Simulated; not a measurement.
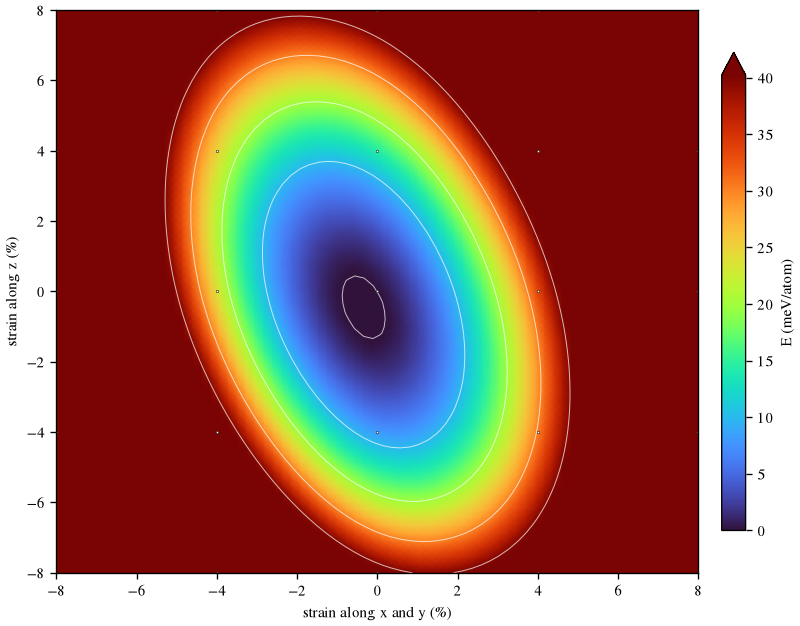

CaF₂ (Fm-3m, No. 225; 3 atoms in the cell). The cell is strained homogeneously, by one strain along x and y and another along z, with fractional coordinates fixed (x, y and z along the cube axes). The first coordinate is: strain along x and y; the second: strain along z. The grid has 5 × 5 points. All energies are given in meV/atom relative to the lowest grid point. The reference cell is the one listed in the database, not relaxed at this level. All numbers below come from an electronic-structure code, DFT r2SCAN, scalar-relativistic, plane waves, PAW. Settings: cutoff 500 eV, k-mesh 8×8×8, gaussian smearing 0.05 eV, no spin polarisation.

In the figure: a smooth colour map with a few white contour lines, dots at the grid points, one colour for all values above the top of the scale. Between grid points the surface is interpolated.

Question: Estimate the clamped-ion elastic constants that this map fixes.

Answer: With the cell volume of 40.7 Å³, the curvatures of the interpolated surface at its minimum give C₁₁ + C₂₂ + 2C₁₂ ≈ 440 GPa, C₃₃ ≈ 170 GPa and C₁₃ + C₂₃ ≈ 96.9 GPa (clamped ions, Cartesian axes of the cell). A stretch of 1 % along z with free sides (kept equal in x and y) would change the in-plane lengths by about −0.22 %.
